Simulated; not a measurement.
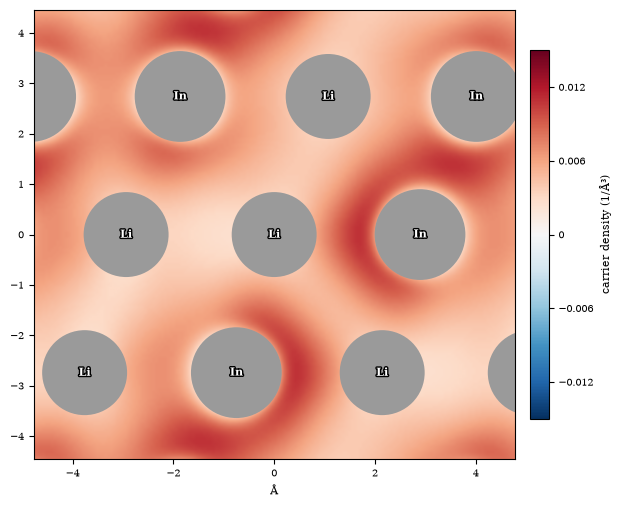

Figure. Li₅In₄. Where the extra electron sits when 0.25 electron is added to the 9-atom cell of the calculation (uniform compensating background, atoms fixed); the change of density for each carrier, counted positive where the carrier is: a map on the (110) plane of the conventional cell, with grey discs over the atomic cores. Cores are masked to 0.8 Å (Li) and 0.9 Å (In).

Space group P-3m1; the calculation finds a residual pressure of about −3 GPa at this fixed cell. The cell comes from a database of computed structures, not from a measurement.

These are results of an electronic-structure code, DFT LDA, scalar-relativistic, plane waves, PAW, not measurements.

Core electrons are frozen (PAW), so the fields are smoothed inside the atomic spheres.

> Describe the change of density.

The added electron is spread through the whole cell, and no element is preferred much beyond its share of the volume; the electrons' screening of the uniform background evens it out.
- Over the whole cell, outside the cores, it is densest 1.4 Å from an indium nucleus.
- The counter-flow of charge adds up to under 0.1 e for each carrier.
- These are shares of the net change, screening included; the states that take the carrier can be more concentrated.

Run times: 65 s (electron) and 72 s (base cell), on 2 threads of Arm Neoverse N1 (shared host).
